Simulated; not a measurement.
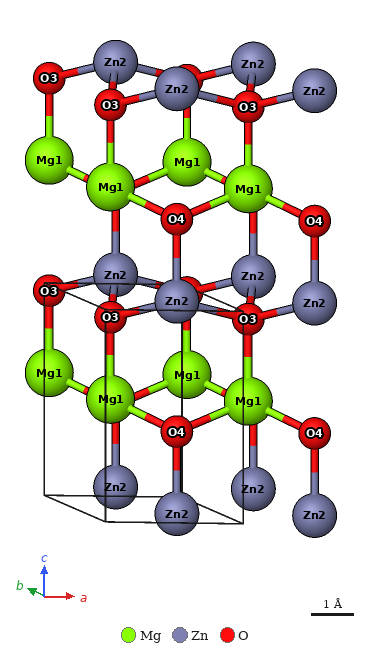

The starting point is a symmetric starting cell of MgZnO$_{2}$. A ball-and-stick model of the cell of the calculation, repeated 2 × 2 × 2 with one cell outlined, seen slightly off an axis.

Level of theory: DFT PBE, scalar-relativistic, plane waves, PAW. (plane-wave cutoff 420 eV; k-point mesh 9 × 9 × 6; occupations gaussian; smearing width 0.02 eV; no spin polarisation)

Now this is done to it. The cell is strained by +3.2 % along c and +4.7 % across it (volume +13.0 %) and atoms are displaced by up to 0.42 Å (root mean square over those that move 0.26 Å) relative to the cell: Mg1 0.12 Å along −c, O3 0.42 Å along +c, Zn2 0.27 Å along −c. No relaxation follows. The starting cell wasn't computed here and needn't be at equilibrium, so pressure and forces aren't due to the change alone.

Predict the response.

Among the bonded contacts that change: Mg–O 2.011 → 2.621 Å, O–Zn 2.010 → 1.998 to 2.313 Å, Mg–O 1.989 → 2.055 Å. The space group stays P3m1 (No. 156). The pressure is −10.4 GPa (not all of it need come from the change, since the unchanged cell can be under pressure at this level too). The principal stresses (compression positive) are −11.9 GPa along c and −9.7 GPa across it. The largest force is 1.6 eV/Å, on O3, along −c. The forces point partly back along the displacements (cosine −0.67).

The changed structure in the same view:

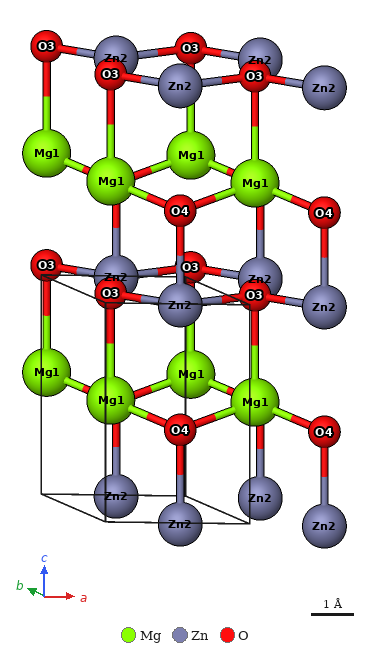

The PBE single point behind this (4 atoms in its input) took 13 s (wall time) on one thread (processor not recorded). The command was `dft run input.yaml --threads 1 --pin off --max-ram 1331MiB --backend cpu --events-out ev --progress --plain --runs-dir out`. The program was a development build.
